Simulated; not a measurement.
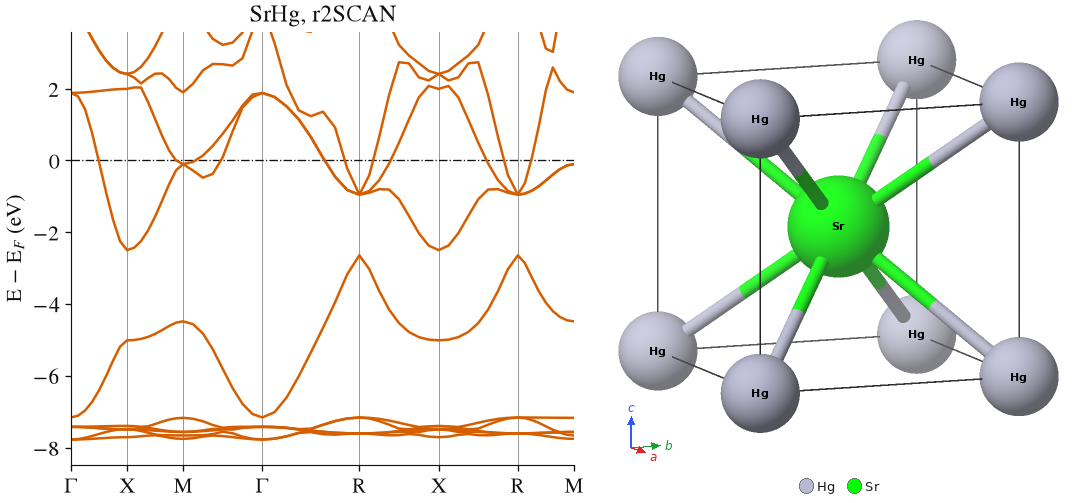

Band structure, beside the structure. Energies are counted from the Fermi level. The path runs straight from each named point to the next.

The input:

```
crystal:
  lattice:
    - [3.960821, 0.0, 0.0]
    - [0.0, 3.960821, 0.0]
    - [0.0, 0.0, 3.960821]
  atoms:
    - { symbol: Hg, position: [0.0, 0.0, 0.0] }
    - { symbol: Sr, position: [0.5, 0.5, 0.5] }
  symmetry: { tolerance: 0.0003 }
kpoints:
  mp_grid: { grid: [9, 9, 9], shift: [0, 0, 0] }
  band_path:
    path:
      - [0.0, 0.0, 0.0]
      - [0.0, 0.5, 0.0]
      - [0.5, 0.5, 0.0]
      - [0.0, 0.0, 0.0]
      - [0.5, 0.5, 0.5]
      - [0.0, 0.5, 0.0]
      - [0.5, 0.5, 0.5]
      - [0.5, 0.5, 0.0]
    npoints: 8
magnetization:
  spin_polarized: false
scf:
  occupations: { method: fermi_dirac }
  lower_state_search: "off"
  max_iter: 200
hamiltonian:
  pseudopotentials: { kind: paw }
  xc: r2scan
basis:
  ecutwfc: 500
  fft_grid_basis: typed
output:
  forces: true
  stress: true
  eigenvalues: true
  bader: true
  populations: true
  elf: true
  write_potential: true
  volumetric_format: npy
  dos:
    e_range: [-12, 8]
    de: 0.05
    projected: { site_lists: { Hg: [Hg], Sr: [Sr] } }
checkpoint:
  read: saved_state
```

Metal, semiconductor or insulator?

Answer. A metal: 3 bands cross the Fermi level along this path.

Which levels at Γ lie nearest to the Fermi level?

Answer. At Γ the nearest levels lie 7.16 eV below and 1.88 eV above the Fermi level.

Spin-orbit coupling is left out, which matters for Hg.

The run behind this (2 atoms in its input) took 18 s (wall time) on one thread (processor not recorded). The program was a development build.
